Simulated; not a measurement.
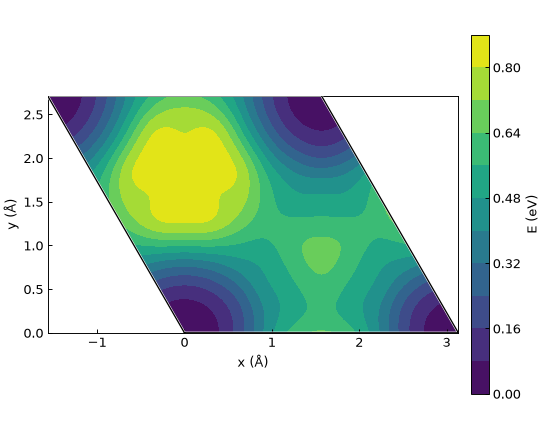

Energy landscape of S on a two-dimensional sheet of MoS₂ (1T type) (3 atoms of substrate and one adsorbate in a 1 × 1 cell). S is moved over the surface cell; relaxed at each place: the height of the adsorbate's atoms; substrate rigid; the origin of the map has the adsorbate above S3. Places are given modulo a cell vector. The map is drawn in real space over the plane of the surface. The grid has 6 × 6 points; 10 points were computed and 26 follow by symmetry. All energies are given in eV relative to the lowest grid point. With one adsorbate in each 1 × 1 cell, its nearest image is 3.1 Å away, so neighbouring adsorbates interact. Level of theory: DFT PBE+D3(BJ), scalar-relativistic, plane waves, PAW. Settings: cutoff 420 eV, k-mesh 9×9×1, gaussian smearing 0.1 eV, spin-polarised.

Drawn: filled contours, the outline of one cell of the plane. Between grid points the surface is interpolated. 

> Describe this landscape.

The lowest grid point is at the top site over a surface S atom, (0/6, 0/6) of the cell vectors. No other kind of well shows on this grid. The highest grid point, a threefold hollow over a second-layer Mo atom, (2/6, 4/6) of the cell vectors, lies 0.85 eV above the lowest. On the interpolated surface the easiest way out of the lowest well to its copy in the next cell or period passes a barrier of about 0.58 eV. At the lowest point the adsorbate has 1 S at 1.93 Å as nearest neighbours, at the highest 3 S at 3.24 Å. Its relaxed height above the top atom is 1.93 Å at the lowest and 2.69 Å at the highest point.

Grid values (eV):

```tsv
second ↓, first →	0/6	1/6	2/6	3/6	4/6	5/6
5/6	0.14	0.46	0.82	0.82	0.46	0.14
4/6	0.49	0.82	0.85	0.82	0.49	0.37
3/6	0.65	0.82	0.82	0.65	0.55	0.55
2/6	0.49	0.46	0.49	0.55	0.66	0.55
1/6	0.14	0.14	0.37	0.55	0.55	0.37
0/6	0.00	0.14	0.49	0.65	0.49	0.14
```

The input of one point:

```yaml
crystal:
  lattice:
    - [3.1346592718, 0.0, 0.0]
    - [-1.5673296359, 2.7146945616, 0.0]
    - [0.0, 0.0, 18.7187882837]
  atoms:
    - { symbol: S, position: [0.0, 0.0, 0.2136890454] }
    - { symbol: Mo, position: [0.6666666667, 0.3333333333, 0.2996665199] }
    - { symbol: S, position: [0.3333333333, 0.6666666667, 0.3856439944] }
    - { symbol: S, position: [0.3333333333, 0.6666666667, 0.4978307432], spin: 2.0 }
basis:
  ecutwfc: 420
kpoints:
  mp_grid: { grid: [9, 9, 1] }
hamiltonian:
  xc: pbe
  pseudopotentials: { kind: paw, paw: { folder: soft_1 } }
  dispersion: d3bj
scf:
  occupations: { method: gaussian, width: 0.1 }
output:
  forces: true
  eigenvalues: true
  populations: true
  write_density: true
  write_potential: true
  elf: true
  volumetric_format: npy
magnetization:
  spin_polarized: true
relax:
  adjacent_minimum: "off"
  f_tol: 0.025
  max_steps: 16
  constraints: [{ sites: [0, 1, 2] }, { sites: [3], fix: xy }]
efield:
  axis: 3
  dipole_correction: true
  ramp_width: 0.04
```

Each point was launched as `dft run input.yaml --threads 1 --pin off --max-ram 3072MiB --backend cpu --events-out ev --progress --plain --runs-dir out`. The whole map (10 points run) took 12 min on 1 thread of Intel(R) Xeon(R) 6975P-C (Granite Rapids), on a shared host.
